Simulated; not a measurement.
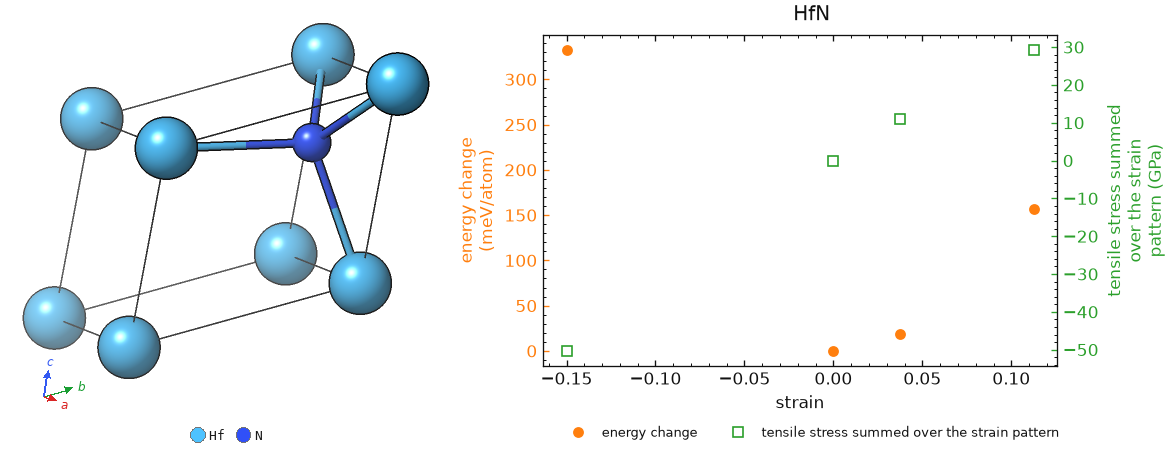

The plot gives the computed energy change and tensile stress summed over the strain pattern against strain for HfN, space group F-43m (No. 216). The cell is drawn beside the plot.

Starting cell:
```
CELL_PARAMETERS angstrom
0.00000 2.43353 2.43353
2.43353 0.00000 2.43353
2.43353 2.43353 0.00000
ATOMIC_POSITIONS crystal
Hf 0.00000 0.00000 0.00000
N 0.75000 0.75000 0.75000
```

Computed with an electronic-structure code: homogeneous strain of a crystal along one Voigt pattern with engineering shear, fractional coordinates fixed, by plane-wave density functional theory with PAW datasets, free energies less that of the undisturbed cell; scalar-relativistic. Level: PBEsol, no spin polarisation.

- wave cutoff: 420 eV
- k mesh: 22×22×22
- occupations: Gaussian
- smearing width: 0.15 eV
- k shift: (0, 0, 0) (mesh steps)
- start: relaxed
- strain pattern: (1, 0, 0, 0, 0, 0) (xx yy zz yz xz xy with engineering shear)

The point at strain −0.0750 is left out of the plot. What does the calculation give there?

| strain | energy change (meV/atom) | tensile stress summed over the strain pattern (GPa) |
| --- | --- | --- |
| −0.0750 | 81 | −24.4 |

Limits of the calculation: no spin polarisation, a magnetic state may lie lower.

Cost: 5 of the runs behind this (PBEsol single point; inputs of 2 atoms) took 9.5 to 89 s of wall time each (median 81 s), on 1 to 2 threads of Intel Xeon Platinum 8259CL (Skylake/Cascade Lake) or Intel Xeon at 2.5 GHz (Skylake/Cascade Lake). The hosts were shared with other jobs. The program was a development build.
